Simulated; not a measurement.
A periodic structure is given below.

Space group Fm-3m (No. 225). a = 4.595 Å, b = 4.595 Å, c = 4.595 Å, α = 90.00°, β = 90.00°, γ = 90.00°
| atom | site | symmetry | x | y | z |
| --- | --- | --- | --- | --- | --- |
| Zr | 4b | m-3m | 0.5000 | 0.0000 | 0.0000 |
| N | 4a | m-3m | 0.0000 | 0.0000 | 0.0000 |

**Before looking at a picture, describe the arrangement of atoms.**

It has the composition ZrN. The symmetry is that of Fm-3m (No. 225), on a face-centred cubic lattice. The arrangement is known as rock salt (NaCl type). Cell content 4 Zr, 4 N; Z = 4. Zr is linked to six N in an octahedral arrangement at 2.30 Å. N is coordinated by six Zr in an octahedral arrangement at 2.30 Å. Some metal-metal contacts may not be counted. The bonds build a three-dimensional framework.

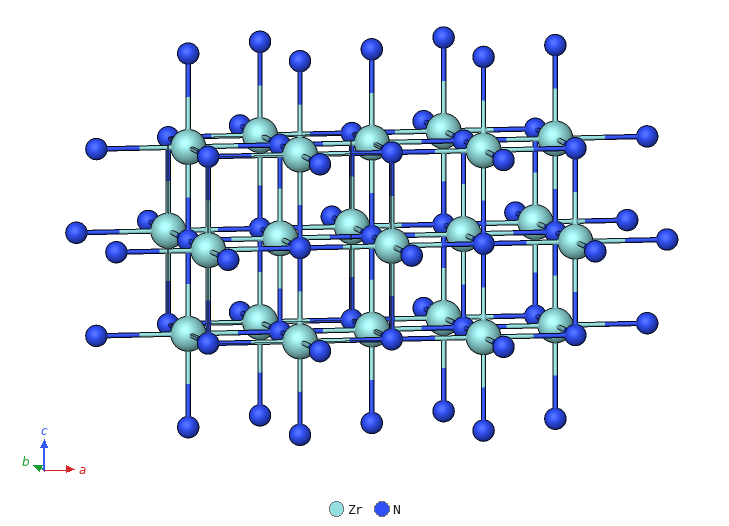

The figure gives a ball-and-stick picture of the atoms, viewed slightly off an axis. The conventional unit cell (solid box) is repeated to 2×1×1 cells. Some neighbours outside the box are added.

The cell started as a structure based on an entry of the Crystallography Open Database. Cell shown after relaxation with DFT PBE, scalar-relativistic, plane waves, PAW.

The PBE cell relaxation behind this (2 atoms in its input) took 5.9 s of wall time on 2 threads of Intel Xeon 6975P-C (Granite Rapids), with a peak memory of 0.4 GiB. Command: `dft run input.yaml --threads 2 --pin off --max-ram 5120MiB --backend cpu --events-out ev --progress --plain --runs-dir out`. The host was shared with other jobs. The program was a development build.
